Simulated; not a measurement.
```cif
data_structure
_symmetry_space_group_name_H-M 'P 1'
_symmetry_Int_Tables_number 1
_cell_length_a 4.1824
_cell_length_b 4.1824
_cell_length_c 28.5925
_cell_angle_alpha 90.000
_cell_angle_beta 90.000
_cell_angle_gamma 120.000
_cell_volume 433.15
loop_
_atom_site_label
_atom_site_type_symbol
_atom_site_fract_x
_atom_site_fract_y
_atom_site_fract_z
_atom_site_occupancy
Bi1 Bi 0.33333 0.66667 0.26998 1
Bi2 Bi 0.00000 0.00000 0.60331 1
Bi3 Bi 0.66667 0.33333 0.93664 1
Bi4 Bi 0.33333 0.66667 0.06635 1
Bi5 Bi 0.00000 0.00000 0.39968 1
Bi6 Bi 0.66667 0.33333 0.73301 1
Te1 Te 0.00000 0.00000 0.20753 1
Te2 Te 0.66667 0.33333 0.54087 1
Te3 Te 0.33333 0.66667 0.87420 1
Se1 Se 0.00000 0.00000 0.00268 1
Se2 Se 0.66667 0.33333 0.33601 1
Se3 Se 0.33333 0.66667 0.66934 1
Se4 Se 0.66667 0.33333 0.12013 1
Se5 Se 0.33333 0.66667 0.45347 1
Se6 Se 0.00000 0.00000 0.78680 1
```

Space group R3m; a cell that goes back to a database of computed crystals (as listed there, or changed since), not necessarily the ambient phase.

Theory: DFT LDA, scalar-relativistic, plane waves, PAW.

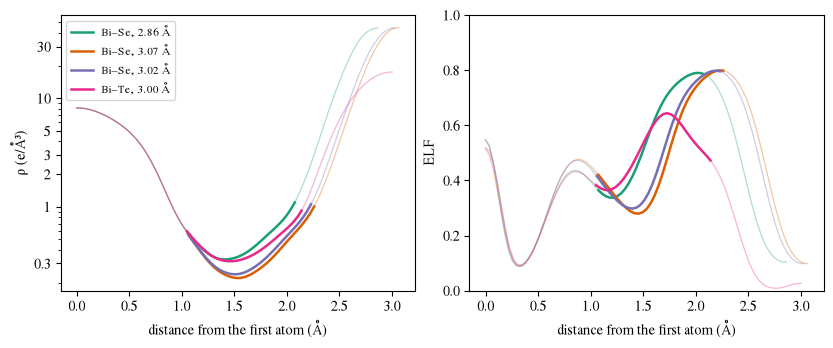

Bi2TeSe2. Valence pseudo-density and ELF along straight lines between neighbouring atoms. Thin, pale parts lie inside the atomic spheres.

The density is the valence pseudo-density of a PAW calculation; it isn't the true density close to the nuclei.

Question: Compare the contacts.

Answer: Bi–Se (2.86 Å): ρ at the midpoint is about 0.33 e/Å³; the ELF is about 0.45 at the midpoint and 0.35 at its lowest between the atoms.
Bi–Se (3.07 Å): ρ at the midpoint is about 0.22 e/Å³; the ELF is about 0.30 at the midpoint.
Bi–Se (3.02 Å): the density is about 0.24 e/Å³ at the midpoint; the ELF is about 0.35 at the midpoint.
Bi–Te (3.00 Å): ρ is about 0.32 e/Å³ halfway; the ELF peaks at about 0.65 in the valence shell of Te, 1.3 Å from its nucleus, and drops to about 0.35 between the two atoms.

Cost: a run of the LDA cell relaxation behind this (5 atoms in its input) took 2.4 min of wall time on 4 threads of Intel Xeon Platinum 8259CL (Skylake/Cascade Lake), with a peak memory of 1.2 GiB. Launch command: `dft run input.yaml --threads 4 --pin off --max-ram 10240MiB --backend cpu --events-out ev --progress --plain --runs-dir out`. The host was shared, and the program was a development build.
